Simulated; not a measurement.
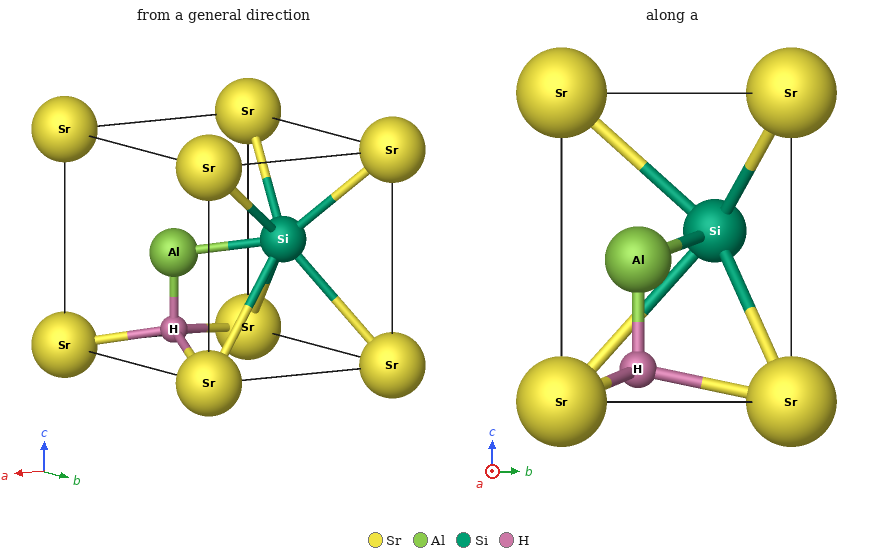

We look at a ball-and-stick model of the crystal from a general direction and along the a axis. One unit cell is framed, with atoms on its boundary repeated.

Size of the cell: a = 4.23 Å, b = 4.25 Å, c = 4.95 Å, α = 90.00°, β = 90.00°, γ = 119.88°.

The bonds drawn are Al–H up to 2.08 Å, Al–Si up to 3.02 Å, H–Sr up to 3.04 Å, Si–Sr up to 3.98 Å (cut-off distances).

> Determine the stoichiometry.

SrAlSiH. The cell holds 1 Sr, 1 Al, 1 Si, 1 H, counting shared atoms by their share.

> What are the neighbours of H?

Three Sr and one Al in a distorted tetrahedral arrangement (about 2.5 Å to Sr, 1.8 Å to Al).

> What extended units do the bonds make?

With all bonds counted the structure is a three-dimensional framework. Leaving out the bonds to Sr, what remains is AlSiH layers parallel to (001).

The model was built from a structure listed in the Materials Project. The cell was then strained or its atoms displaced on purpose. It was run through an electronic-structure code as a DFT input.

Run time: the PBE single point behind this (4 atoms in its input) took 18 s of wall time on one thread (processor not recorded). The program was a development build.
